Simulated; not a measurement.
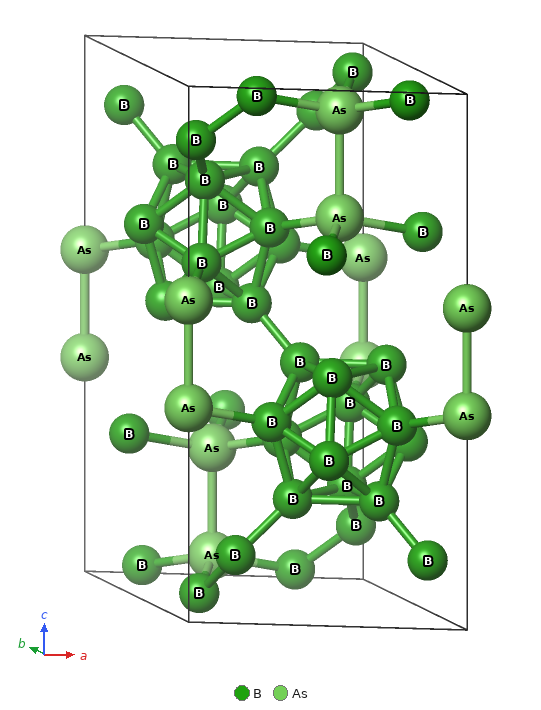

An orthographic ball-and-stick view of the structure, slightly off an axis. The conventional unit cell is drawn as a box.

B$_{6}$As, space group R-3m (No. 166), a = 6.132 Å, b = 6.132 Å, c = 11.898 Å, α = 90.00°, β = 90.00°, γ = 120.00°. Origin of the cell: a structure listed in the Materials Project. Earlier steps of the study may have refined or changed the cell and positions. A calculation with the program used it as input.

This one geometry was computed with an electronic-structure code (DFT, plane waves, PAW) at five levels of theory: PBE, PBE with spin-orbit coupling, HSE06, r2SCAN and PBE0. It was relaxed beforehand with r2SCAN.

Which level gives the highest pressure at this volume, and what does that say about its equilibrium volume?

Highest: PBE (1.7 GPa) and PBE with spin-orbit coupling (1.7 GPa), which points to the largest equilibrium volume. Lowest, with the smallest volume: HSE06 (-1.4 GPa) and PBE0 (-1.5 GPa). Levels within 0.5 GPa of each other can't be told apart.

How does the band gap change with the level of theory?

PBE: a gap of 2.72 eV, indirect, though the smallest direct gap is only 3 meV larger; PBE with spin-orbit coupling: a gap of 2.72 eV, indirect, though the smallest direct gap is only 3 meV larger; r2SCAN: a gap of 2.88 eV, indirect; HSE06: a gap of 3.40 eV, indirect; PBE0: a gap of 4.10 eV, indirect.

Collect the results in a table.

| level | cutoff (eV) | k-mesh of the run's cell | gap (eV) | pressure (GPa) |
| --- | --- | --- | --- | --- |
| PBE | 420 | 6×6×6 | 2.72 | 1.7 |
| PBE with spin-orbit coupling | 420 | 6×6×6 | 2.72 | 1.7 |
| HSE06 | 420 | 4×4×4 | 3.40 | -1.4 |
| r2SCAN | 500 | 6×6×6 | 2.88 | 0.0 |
| PBE0 | 420 | 4×4×4 | 4.10 | -1.5 |

Gaps are taken on the k-mesh, the band path or extra points of each run.

Time and hardware: 5 timed runs behind this (inputs of 14 atoms) needed 11 s to 1.8 min of wall time each (median 35 s), on one NVIDIA H100 GPU, with 2 threads of AMD EPYC 7R13 (Zen 3). Among them: r2SCAN single point, 11 s; PBE band structure, 27 s; PBE0 single point, 98 s; HSE06 single point, 1.8 min. The times give a sense of scale, and aren't a controlled comparison. The hosts were shared, so the times are rough. The program was a development build.
